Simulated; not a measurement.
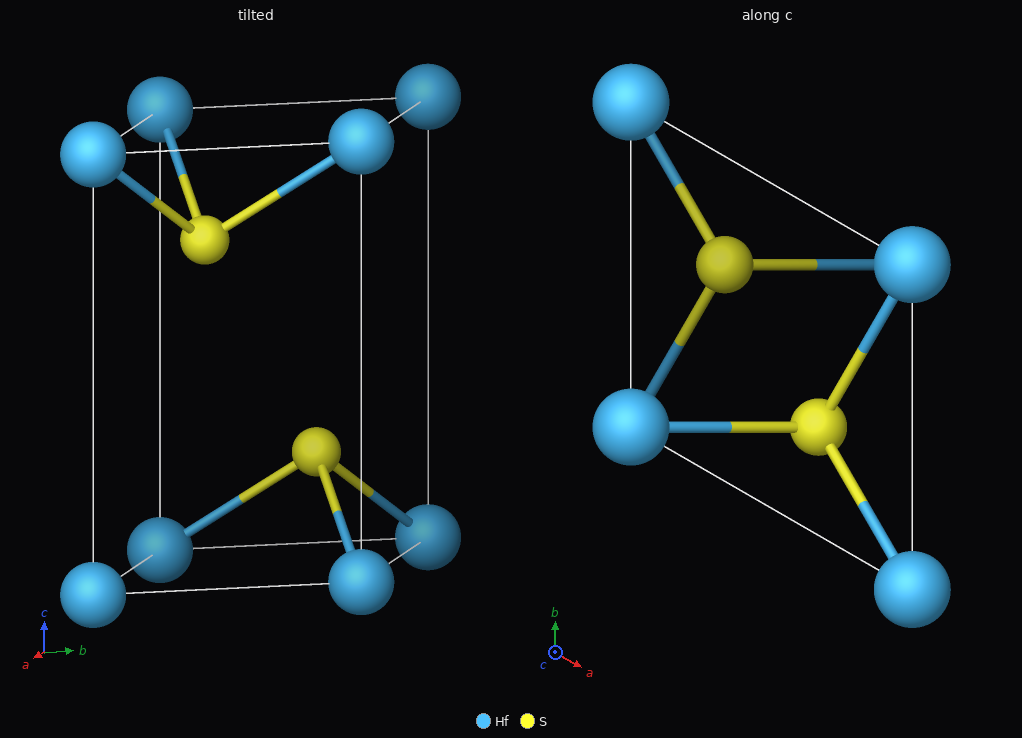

Crystal structure, ball-and-stick style, seen slightly off an axis and along the c axis. The lines enclose the conventional unit cell; boundary atoms appear with their images.

### Count the atoms and give the formula.

HfS$_{2}$. The cell holds 1 Hf, 2 S, counting shared atoms by their share.

### Lattice type?

Primitive hexagonal lattice; the crystal system is trigonal.

### What is the name of this structure type?

Cadmium iodide (CdI₂, 1T) type.

### How many neighbours does S have, and of what kind?

Each S has three Hf in a trigonal pyramidal arrangement.

The model was built from a structure listed in the Materials Project. The cell was then strained or its atoms displaced on purpose. An electronic-structure calculation with the program was run on it.

Run time: the run behind this (3 atoms in its input, 3 SCF iterations) took 4.4 s of wall time on one thread of AMD EPYC 9R45 (Zen 5), with a peak memory of 0.48 GiB. The host was shared with other jobs. The program was a development build.
